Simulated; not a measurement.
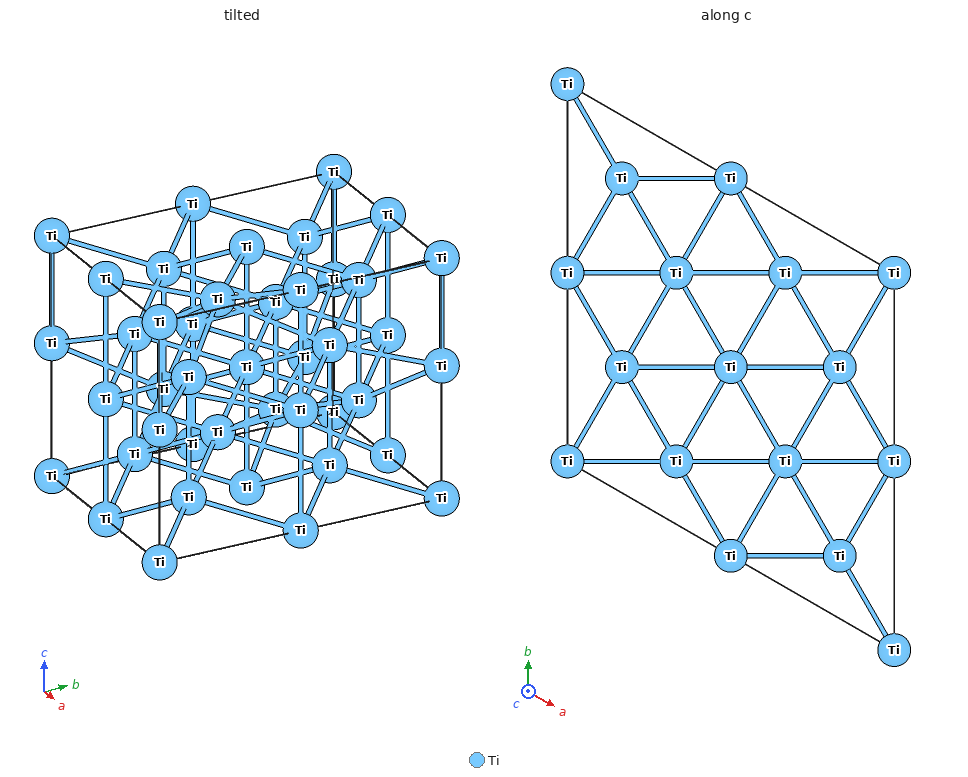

Ball-and-stick drawing of the structure, looking slightly off an axis and along the c axis. The conventional unit cell is outlined; an atom on or near a face, edge or corner is repeated at each equivalent position.

Cell constants: a = 9.283 Å, b = 9.283 Å, c = 5.685 Å, α = 90.00°, β = 90.00°, γ = 120.00°.

### How many atoms does the box hold, once sharing is allowed for?

24 (titanium), counting shared atoms by their share.

### Identify the Bravais lattice.

Rhombohedral (trigonal R) lattice; the crystal system is trigonal.

The initial geometry was a measured structure from the Crystallography Open Database. The cell was then strained or its atoms displaced on purpose. The program was used for an electronic-structure calculation on it.

At this level of theory the run's own cell isn't at rest (stretched, at -6 GPa), so its distances can differ from those at equilibrium, the more so the softer the solid.

Run time: the PBEsol single point behind this (8 atoms in its input) took 46 s (wall time) on 2 threads of Intel Xeon Platinum 8259CL (Skylake/Cascade Lake), with a peak memory of 0.93 GiB. The host was shared, and the program was a development build.
